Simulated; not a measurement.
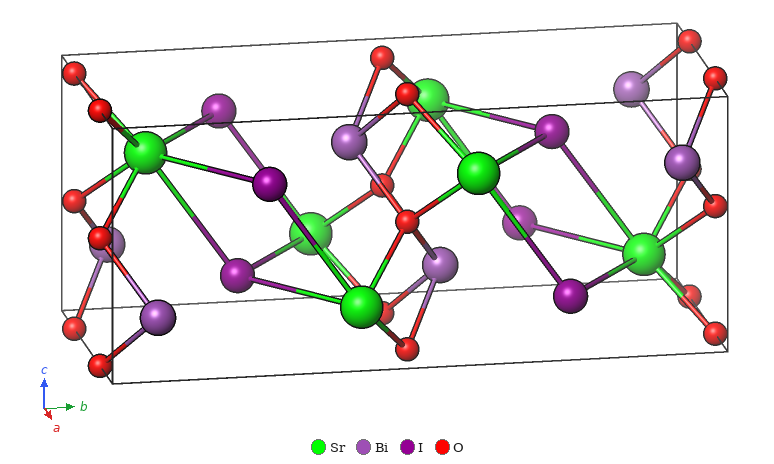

A ball-and-stick picture of a crystal structure, seen slightly off an axis. Lines trace the edges of the conventional unit cell.

Cell constants: a = 5.872 Å, b = 13.534 Å, c = 5.736 Å, α = 90.00°, β = 90.00°, γ = 90.00°.

The composition is SrBiIO$_{2}$.

> Which Bravais lattice does it have?

Base-centred orthorhombic.

> Identify the space group.

Cmcm (No. 63), with Sr on 4c, Bi on 4c, I on 4c and O on 8e.

> To which atoms is each Bi bonded?

Each Bi has four O at about 2.3 Å.

> In how many dimensions do the bonds extend?

With all bonds counted the structure is a three-dimensional framework. Leaving out the bonds to Sr, what remains is BiO2 chains along [001].

Its origin is a structure as deposited in the Crystallography Open Database. Earlier steps of the study, as a rule a relaxation of our own, may have changed the cell and positions, so they can lie some per cent off the listed ones. A calculation with the program used it as input.

At this level of theory the run's own cell isn't at rest (force components up to 1.1 eV/Å), so its distances can differ from those at equilibrium, the more so the softer the solid.

Timing: the PBE single point behind this (10 atoms in its input) took 20 s of wall time on one thread of Arm Neoverse V1, with a peak memory of 0.59 GiB. The command was `dft run input.yaml --threads 1 --pin off --max-ram 2560MiB --backend cpu --events-out ev --progress --plain --runs-dir out`. The host was shared, so the time is rough. The program was a development build.
